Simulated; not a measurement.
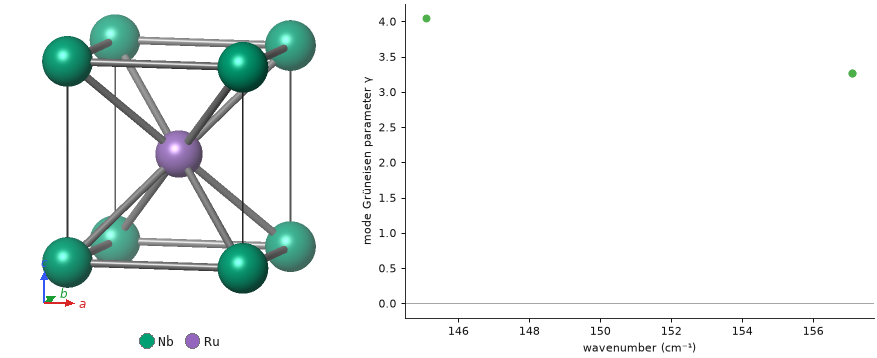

Plotted: mode Grüneisen parameters against frequency for NbRu, space group P4/mmm (No. 123). The cell is drawn beside the plot.

The given structure:
```yaml
crystal:
  lattice:
    - [3.02931, 0.00000, 0.00000]
    - [0.00000, 3.02931, 0.00000]
    - [0.00000, 0.00000, 3.37774]
  atoms:
    - { symbol: Nb, position: [0.00000, 0.00000, 0.00000] }
    - { symbol: Ru, position: [0.50000, 0.50000, 0.50000] }
```

Computed with an electronic-structure code: mode Grüneisen parameters, minus d ln(frequency) over d ln(volume), from cells at 0.98 and 1.02 times the rest volume with shape and atoms relaxed, modes matched by rank; plane waves with PAW datasets, Γ-centred k mesh. Level: PBEsol, no spin polarisation.

- wave cutoff: 420 eV
- k mesh: 14×14×12
- occupations: Fermi–Dirac
- smearing width: 0.15 eV
- phonon method: linear response
- q mesh: 1×1×1

Q: What range do the mode Grüneisen parameters cover, and does any mode soften under pressure?

A: They run from 3.26 to 4.05; none is negative, so every mode shown stiffens under compression.

Keep in mind: metal sensitive to the k mesh.

Wall times: PBEsol fixed-volume relaxation (2 runs, 2 atoms), 21 to 22 s each; PBEsol cell relaxation (2 atoms), 42 s; PBEsol phonon run (3 runs), 88 to 90 s each. They ran on one thread of Arm Neoverse V2. This isn't a like-for-like benchmark. The hosts were shared, so the times are rough. The program was a development build.
